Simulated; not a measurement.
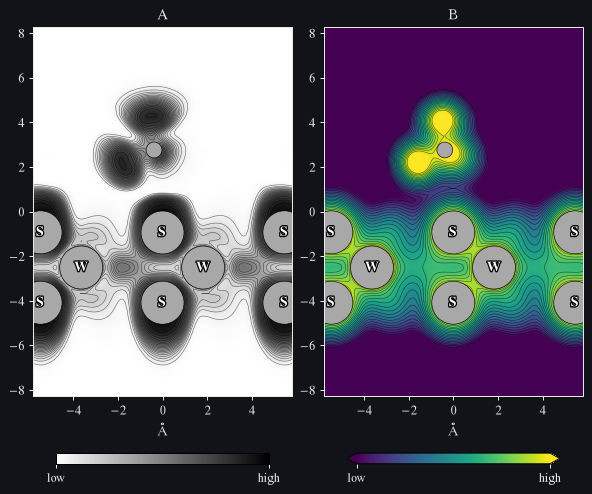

W4CS8F4 (slab): 2 fields on the (110) plane of the calculation cell, a cut from vacuum to vacuum, with unlabelled colour scales. Grey discs cover the atomic cores.

These are results of DFT PBE+D3(BJ), scalar-relativistic, plane waves, PAW, not measurements.

The panels show electron localisation function and valence pseudo-density in some order. Assign them.

Panel A: electron localisation function. Panel B: valence pseudo-density. From the grid: W–S (2.41 Å): ρ is about 0.63 e/Å³ halfway; the ELF peaks at about 0.85 in the valence shell of S, 0.8 Å from its nucleus, and is about 0.50 at the midpoint.

Cost: the PBE+D3(BJ) relaxation behind this (17 atoms in its input) took 2.4 min of wall time on 4 threads of Arm Neoverse V2, with a peak memory of 1.7 GiB. The host was shared, and the program was a development build.
